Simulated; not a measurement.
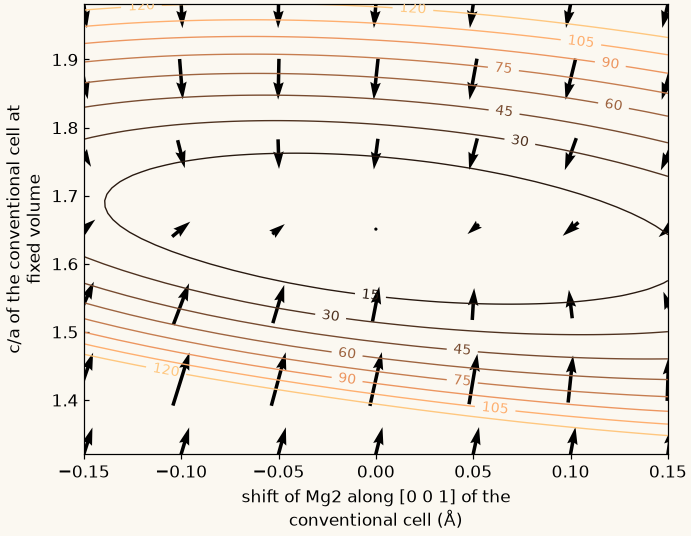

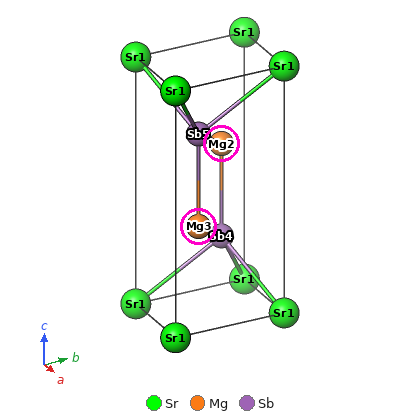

Energy landscape of SrMg2Sb2 (P-3m1, No. 164; 5 atoms in the cell). 
- The energy is mapped over a free internal coordinate and the cell.
- First axis: shift of Mg2 along [0 0 1] of the conventional cell, Cartesian (0 0 1), its symmetry partners moved as symmetry demands (measured in the relaxed cell). Second axis: c/a of the conventional cell at fixed volume.
- Nothing is relaxed (all other coordinates fixed).
- The grid has 7 × 7 points.
- Points are written as (first, second).
- Energies: meV/atom, counted from the lowest grid point.
- The band gap closes in part of the range.
- These are results of an electronic-structure code, DFT PBEsol, scalar-relativistic, plane waves, PAW, not measurements. Settings: cutoff 520 eV, k-mesh 9×9×4 in the order of the run's cell vectors, gaussian smearing 0.05 eV, no spin polarisation.

In the figure: contour lines labelled in meV/atom (none above 120), arrows along the force (downhill), their lengths compressed. Between grid points the surface is interpolated. The second picture is the structure at the lowest point

Summarise what can be read from the map.

Answer. The lowest grid point is at (0.00 Å, 1.65). No other kind of well shows on this grid. The highest grid point, (−0.15 Å, 1.32), lies 348 meV/atom above the lowest.

The input of one point:

```yaml
crystal:
  lattice:
    - [4.6948499939, 0.0, 0.0]
    - [-2.347424997, 4.0658593617, 0.0]
    - [0.0, 0.0, 7.7508023866]
  atoms:
    - { symbol: Sr, position: [0.0, 0.0, 0.0] }
    - { symbol: Mg, position: [0.3333333333, 0.6666666667, 0.6283222342] }
    - { symbol: Mg, position: [0.6666666667, 0.3333333333, 0.3716777658] }
    - { symbol: Sb, position: [0.3333333333, 0.6666666667, 0.2539742978] }
    - { symbol: Sb, position: [0.6666666667, 0.3333333333, 0.7460257022] }
basis:
  ecutwfc: 520.0
kpoints:
  mp_grid: { grid: [9, 9, 4] }
hamiltonian:
  xc: pbesol
scf:
  occupations: { method: gaussian, width: 0.05 }
output:
  forces: true
  stress: true
  eigenvalues: true
```

Each point was launched as `dft run input.yaml --threads 1 --pin off --max-ram 2048MiB --backend cpu --events-out ev --progress --plain --runs-dir out`. Time for the 49 points that were run: 11 min on 1 thread of Arm Neoverse V2 (shared host).
